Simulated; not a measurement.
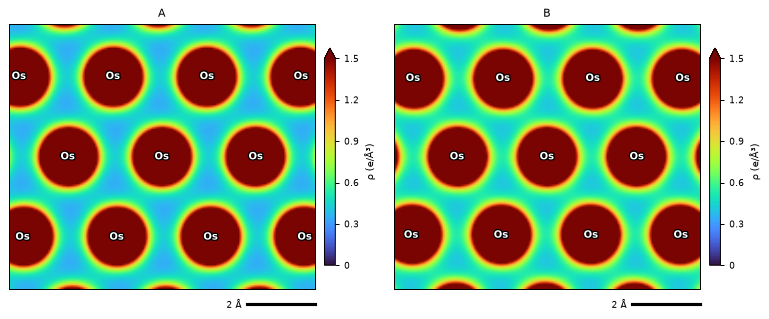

Os. The valence charge density (pseudo) of two cells that differ in size and shape, on the (010) plane of each (indices in the axes of the calculation cell), at one length scale and on one colour scale; one has 13.0 and the other 14.2 Å³ an atom.

Level of theory: DFT PBE, scalar-relativistic, plane waves, PAW.

In a PAW calculation such maps are meaningful between the atoms, not at the nuclei.

The larger cell:

```
Os
1.0
    -0.03890    1.94228    1.94228
     1.90338    0.00000    1.90338
     1.90338    1.90338    0.00000
Os
1
Direct
  0.00000 0.00000 0.00000
```

The smaller cell: a = 2.626 Å, b = 2.628 Å, c = 2.654 Å, α = 60.55°, β = 59.67°, γ = 60.57°.

Q: Which is the denser cell? Describe the effect of the change.

A: Panel B is the smaller cell, by 8 % in volume. From the larger cell to the smaller, the shortest Os–Os contact goes from 2.69 to 2.63 Å, and the density at its midpoint from 0.47 to 0.53 e/Å³; the pressure goes from 3.8 to 47 GPa.

Cost: of two timed runs behind this (PBE single point), the shorter needed 31 s of wall time and the longer 52 s, on one thread (processor not recorded). Launch command: `dft run input.yaml --threads 1 --pin off --max-ram 1331MiB --backend cpu --events-out ev --progress --plain --runs-dir out`. The program was a development build.
